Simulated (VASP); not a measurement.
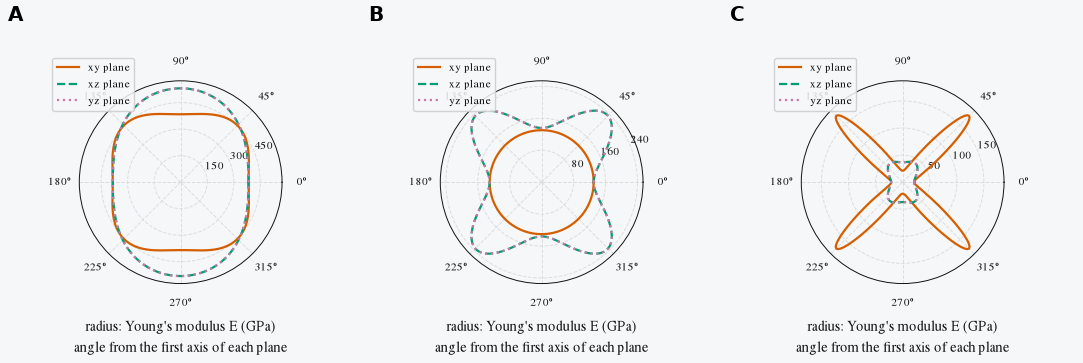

Each panel shows the Young's modulus as a function of direction in the xy, xz and yz planes for one of these solids: Si₂W, I4/mmm (No. 139), 13.4 Å³/atom; SnO, P4/nmm (No. 129), 17.2 Å³/atom; TiAs, P6_3/mmc (No. 194), 17.1 Å³/atom.

Computed with VASP 6.6.1: plane-wave DFT, no spin polarisation; elastic constants in Voigt order on the axes of the given cell. Level: PBEsol.

Question: Which panel belongs to which solid?

Answer: A is Si₂W (E along x, y, z: 384, 384, 531 GPa); B is TiAs (E along x, y, z: 130, 130, 136 GPa); C is SnO (E along x, y, z: 21.2, 21.2, 36.7 GPa).

Time and hardware: 3 timed runs behind this (PBEsol elastic-constant) needed 10 to 19 min of wall time each, on one MPI rank of Intel Xeon 6975P-C (Granite Rapids) or Intel Xeon Platinum 8488C (Sapphire Rapids). Shared hosts.
